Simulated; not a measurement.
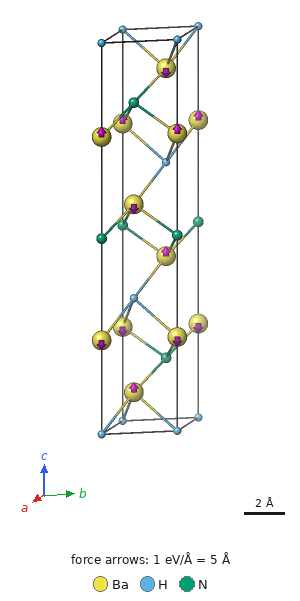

A changed version of a crystal of Ba2HN (set up in R-3m), with the computed forces as purple arrows. Besides, all lengths are scaled by −0.7 % (volume −2.0 %). The picture is a ball-and-stick view of the conventional cell (3 times the calculation's cell), seen slightly off an axis. Lengths and directions refer to the drawn axes.

These are results of DFT, PBEsol, PAW with the program's default frozen-core files, scalar-relativistic, not measurements. Set-up: plane-wave cutoff 420 eV; k-point mesh 9 × 9 × 9; occupations fermi dirac; smearing width 0.01 eV; no spin polarisation.

**Describe the distortion and the response.**

The atoms keep their fractional coordinates. No relaxation follows. It lowers the energy by 4.4 meV per atom. The pressure goes from −1.9 to −1.0 GPa. The principal stresses (compression positive) are −0.6 GPa along c and −1.2 GPa across it. The largest forces, 0.11 eV/Å, act on 2 Ba atoms of the calculation's cell. The gap on the k-mesh goes from 1.08 to 1.05 eV. Some distances before and after: Ba–H 3.010 → 2.989 Å, Ba–N 2.768 → 2.750 Å. The space group stays R-3m (No. 166).

Of two timed runs behind this (inputs of 4 atoms), the shorter needed 15 s of wall time and the longer 48 s, on one thread of AMD EPYC 7R43 (Zen 3). Launch command: `dft run input.yaml --threads 1 --pin off --max-ram 4096MiB --backend cpu --events-out ev --progress --plain --runs-dir out`. The hosts were shared, so the times are rough. The program was a development build.
